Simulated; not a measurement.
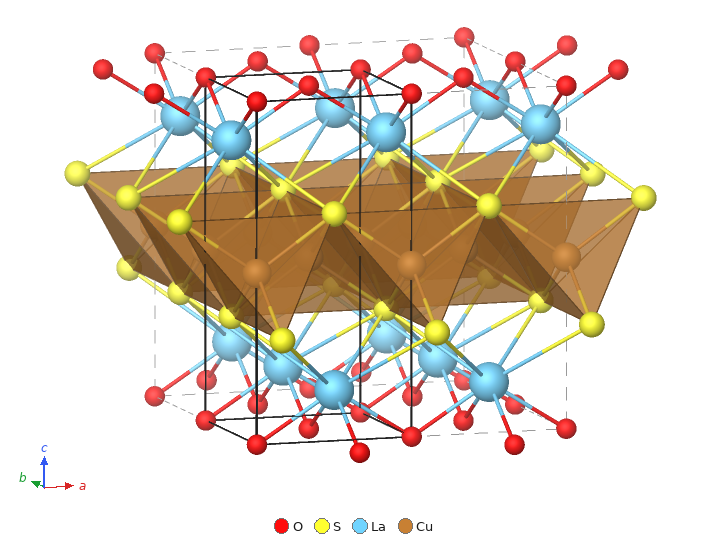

The crystal in a polyhedral representation, seen slightly off an axis. A block of 2×2×1 cells is shown, with one conventional unit cell in solid outline. Some atoms of the next cells are drawn as well.

The composition is LaCuSO.

Give the coordination environment of S.

Answer. Each S has four La and four Cu.

What are the neighbours of La?

Answer. Four O and four S. Some metal-metal contacts may not be counted.

How do the coordination polyhedra connect to each other, and what are they?

Answer. The polyhedra are CuS4 tetrahedra; they share corners and edges.

The geometry is that of a structure as deposited in the Crystallography Open Database, scaled to 101.9 % of the listed volume, without relaxation. It was run through an electronic-structure code as a DFT input.

Time and hardware: the run behind this (8 atoms in its input) took 98 s of wall time on one thread (processor not recorded). The program was a development build.
